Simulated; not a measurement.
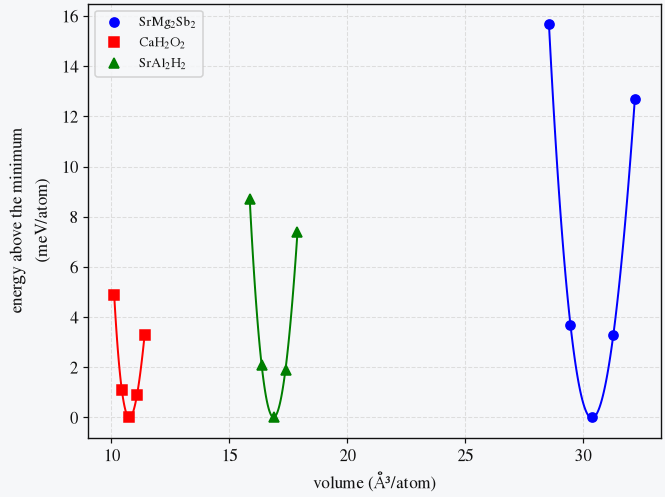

The plot gives the computed energy above the minimum against volume, with one curve for each compound, for CaH₂O₂, SrAl₂H₂ and SrMg₂Sb₂ (all in space group P-3m1 (No. 164)).

Computed with an electronic-structure code: third-order Birch-Murnaghan fit to density functional energies at scaled volumes of the given relaxed cell, shape and atoms relaxed at each volume (as far as symmetry leaves them free); energies count from the fitted minimum; plane waves with PAW datasets, Γ-centred k mesh. Level: r2SCAN, no spin polarisation.

| setting | value |
| --- | --- |
| wave cutoff | 500 eV |
| occupations | Gaussian |

Settings that differ: SrMg2Sb2: k mesh 9×9×4, smearing width 0.02 eV; CaH2O2: k mesh 9×9×6, smearing width 0.02 eV; SrAl2H2: k mesh 9×9×8, smearing width 0.1 eV.

Order the curves by fitted equilibrium volume, smallest first.

CaH₂O₂ 10.76, SrAl₂H₂ 16.88, SrMg₂Sb₂ 30.38 Å³/atom.

Order the curves by fitted bulk modulus, smallest first.

CaH₂O₂ 33.1, SrMg₂Sb₂ 41.3, SrAl₂H₂ 42.1 GPa.

Keep in mind: odd k mesh can miss points on the zone edge (SrMg2Sb2, CaH2O2); pressure derivative unusual (CaH2O2).

The computed values:

SrMg₂Sb₂:
```csv
volume (Å³/atom),energy above the minimum (meV/atom)
28.558,15.7
29.470,3.7
30.381,0.0
31.293,3.3
32.204,12.7
```

CaH₂O₂:
```csv
volume (Å³/atom),energy above the minimum (meV/atom)
10.116,4.9
10.439,1.1
10.762,0.0
11.085,0.9
11.408,3.3
```

SrAl₂H₂:
```csv
volume (Å³/atom),energy above the minimum (meV/atom)
15.865,8.7
16.372,2.1
16.878,0.0
17.384,1.9
17.891,7.4
```

Wall time of the runs with 5 atoms in the input, where recorded: r2SCAN fixed-volume relaxation (12 runs), 35 to 97 s each; r2SCAN cell relaxation (3 runs), 47 to 97 s each. They ran on one thread of various AMD EPYC and Intel Xeon processors. The times give a sense of scale, and aren't a controlled comparison. The hosts were shared, so the times are rough. The program was a development build.
